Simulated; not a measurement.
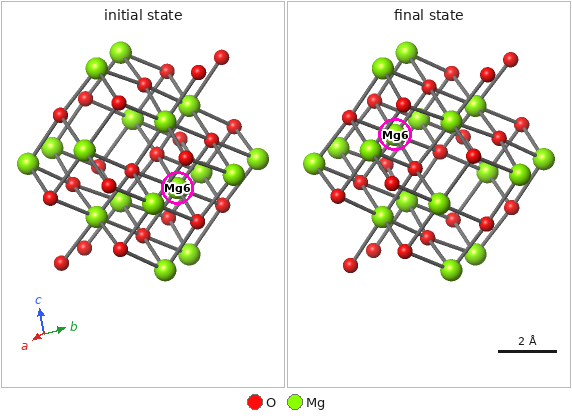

The two relaxed end points of a path for a defect cell of composition Mg7O8 with a Mg vacancy (15 atoms in the cell). Style: ball-and-stick. Shown: the atoms within 4.5 Å of the middle of the path, slightly off an axis. The moving atom is ringed, with any periodic copies. Bonds to atoms that aren't drawn are left out.

All numbers below come from DFT, PAW plane waves, PBE.

Input file:
```yaml
crystal:
  lattice:
    - [0.0, 4.28352056, 4.28352056]
    - [4.28352056, 0.0, 4.28352056]
    - [4.28352056, 4.28352056, 0.0]
  atoms:
    - { symbol: O, position: [0.24799121, 0.25198734, 0.2469908] }
    - { symbol: Mg, position: [0.00299997, 0.00124691, 0.50256212] }
    - { symbol: O, position: [0.24203123, 0.25017587, 0.75249336] }
    - { symbol: Mg, position: [0.00042839, 0.50622026, 0.00085224] }
    - { symbol: O, position: [0.25681054, 0.74831039, 0.24747267] }
    - { symbol: Mg, position: [0.00158668, 0.49837891, 0.5043073] }
    - { symbol: O, position: [0.24603393, 0.75232592, 0.74723584] }
    - { symbol: Mg, position: [0.50278937, 0.00191285, -0.00372876] }
    - { symbol: O, position: [0.75001276, 0.25564151, 0.25132723] }
    - { symbol: Mg, position: [0.50169713, -0.00569235, 0.50460987] }
    - { symbol: O, position: [0.74831173, 0.25083023, 0.74987935] }
    - { symbol: Mg, position: [0.50250992, 0.49589647, 0.00087907] }
    - { symbol: O, position: [0.74545326, 0.75539221, 0.25135253] }
    - { symbol: Mg, position: [0.49551776, 0.50792543, 0.49378709] }
    - { symbol: O, position: [0.75170825, 0.74829573, 0.75314223] }
kpoints:
  mp_grid: { grid: [3, 3, 3] }
magnetization:
  spin_polarized: false
scf:
  occupations: { method: fermi_dirac, width: 0.1 }
hamiltonian:
  pseudopotentials: { kind: paw }
  xc: pbe
basis:
  ecutwfc: 420
neb:
  images: 3
  relax_end_points: true
  climbing: true
  f_tol: 0.1
  max_iterations: 40
  order_check: false
  final_atoms:
    - { symbol: O, position: [0.24799121, 0.25198734, 0.2469908] }
    - { symbol: Mg, position: [0.00299997, 0.00124691, 0.50256212] }
    - { symbol: O, position: [0.24203123, 0.25017587, 0.75249336] }
    - { symbol: Mg, position: [0.00042839, 0.50622026, 0.00085224] }
    - { symbol: O, position: [0.25681054, 0.74831039, 0.24747267] }
    - { symbol: Mg, position: [-0.00144595, 0.00864914, 0.99973289] }
    - { symbol: O, position: [0.24603393, 0.75232592, 0.74723584] }
    - { symbol: Mg, position: [0.50278937, 0.00191285, -0.00372876] }
    - { symbol: O, position: [0.75001276, 0.25564151, 0.25132723] }
    - { symbol: Mg, position: [0.50169713, -0.00569235, 0.50460987] }
    - { symbol: O, position: [0.74831173, 0.25083023, 0.74987935] }
    - { symbol: Mg, position: [0.50250992, 0.49589647, 0.00087907] }
    - { symbol: O, position: [0.74545326, 0.75539221, 0.25135253] }
    - { symbol: Mg, position: [0.49551776, 0.50792543, 0.49378709] }
    - { symbol: O, position: [0.75170825, 0.74829573, 0.75314223] }
```

Run as
```bash
dft run input.yaml --threads 4 --pin off --max-ram 8192MiB --backend cpu --events-out ev --progress --plain --runs-dir out
```

> Predict the minimum-energy path and its barrier.

The barrier is about 1.75 eV in both directions, with image 2 at the top; the ends have the same energy. It is a vacancy jump: a nearby atom moves into the empty site and leaves its own site empty. A Mg atom travels furthest, 3.02 Å from end to end, along [0 −1 1], on a straight line. At the highest image its nearest neighbour (O) is 1.80 Å away, against 2.14 Å at the start, and the surrounding atoms stand up to 0.22 Å off the mean of their end positions. The band converged in 5 iterations. The largest component of the band force went from 6.5 to 0.074 eV/Å. The climbing image converged on the top of the path. Its curvatures weren't checked. The force threshold of 0.1 eV/Å is loose, so the barrier is approximate.

Energies of the converged images:

```json
{"image": "0", "path (Å)": "0.00", "E (eV)": "0.000"}
{"image": "1", "path (Å)": "0.80", "E (eV)": "0.745"}
{"image": "2", "path (Å)": "1.61", "E (eV)": "1.753"}
{"image": "3", "path (Å)": "2.42", "E (eV)": "0.745"}
{"image": "4", "path (Å)": "3.22", "E (eV)": "0.000"}
```

The geometry at the top of the path:

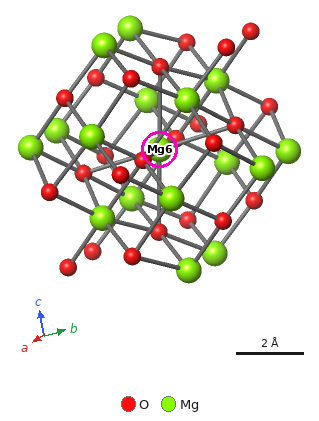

Limits of the set-up: the periodic images lie only 6.1 Å apart, so the values are limited by the cell's size.

The run took 68 s on 4 threads of Intel(R) Xeon(R) Platinum 8488C (Sapphire Rapids) (shared host), peak memory 1.1 GiB.
